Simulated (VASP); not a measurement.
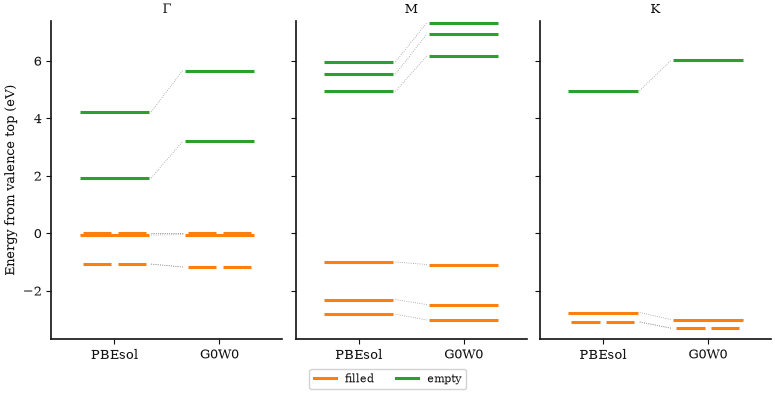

Levels at Γ, M and K in PBEsol and in G0W0, each set counted from its own valence top. Degenerate partners of corrected states are drawn at the same energy.

System: wurtzite GaN, space group P6_3mc, 4 atoms in the cell; a = 3.180 Å, c = 5.166 Å (hexagonal axes). Starting point: PBEsol, VASP PAW PBE potentials, release 64 (Ga_d_GW, N_GW), no spin polarisation, no spin-orbit coupling, 6×6×3 k mesh, 450 eV cutoff, Gaussian smearing of 0.01 eV (VASP). Many-body step: G0W0 with cutoff of the response function 150 eV, empty bands 200, GW iterations 1 and frequency points 50.

> By how much does the gap open?

Over the k points that were corrected, the smallest gap goes from 1.93 eV in PBEsol (direct at Γ) to 3.20 eV in G0W0 (direct at Γ), a change of +1.27 eV (+66 %).

> Is the correction a rigid shift of the empty levels?

Counted from the valence top, the lowest empty level moves by +1.27 eV at Γ, +1.24 eV at M and +1.06 eV at K; over the 14 points that were corrected the shifts run from +1.06 to +1.46 eV: a spread of 0.40 eV on a mean of 1.28 eV, so one scissor shift describes this level only roughly. The top filled level also moves against the valence top, by −0.25 eV at K.

> What are the quasiparticle weights at the band edges?

The quasiparticle weight (renormalisation factor) lies between 0.76 and 0.81 for the top filled and first empty levels.

| k point | PBEsol direct gap (eV) | G0W0 direct gap (eV) |
| --- | --- | --- |
| Γ | 1.93 | 3.20 |
| M | 5.94 | 7.27 |
| K | 7.72 | 9.03 |

Bands, screening cutoff and mesh are small and nothing is extrapolated, so the quasiparticle values aren't converged. The PAW data sets were made with another functional.

The VASP run behind this (4 atoms in its input) needed 3.2 min of wall time on 8 MPI ranks of Intel Xeon Platinum 8488C (Sapphire Rapids). The command was `mpirun -np 8 vasp_std > vasp.out`. The host was shared with other jobs, which can slow a run.
